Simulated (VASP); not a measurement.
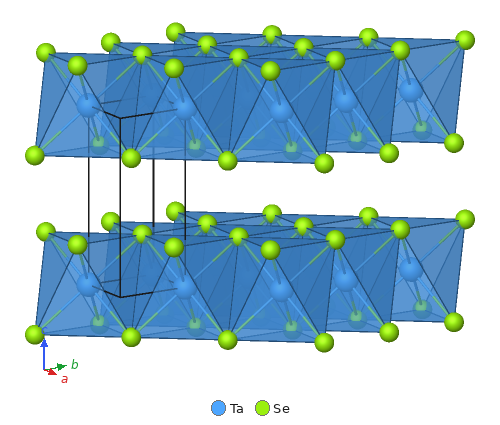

Polyhedra are drawn about Ta (bonds: Se–Ta below 2.9 Å); other atoms are plain spheres.

TaSe₂ (space group P-3m1, No. 164). Coordinates: the end point of a relaxation with VASP Kohn-Sham DFT of a periodic cell, PBEsol, VASP PAW PBE potentials, recommended (VASP).

What figure surrounds each Ta atom, and what does it share with the other drawn polyhedra?

Answer. Ta: TaSe6 octahedron, sharing edges with six neighbours.

What is the connectivity of the polyhedra: isolated, groups, chains, layers or framework?

Answer. They form layers of edge-sharing octahedra parallel to (001).

The PBEsol cell relaxation behind this (3 atoms in its input) needed 3.9 min of wall time on one MPI rank of Intel Xeon 6975P-C (Granite Rapids). The host was shared with other jobs, which can slow a run.
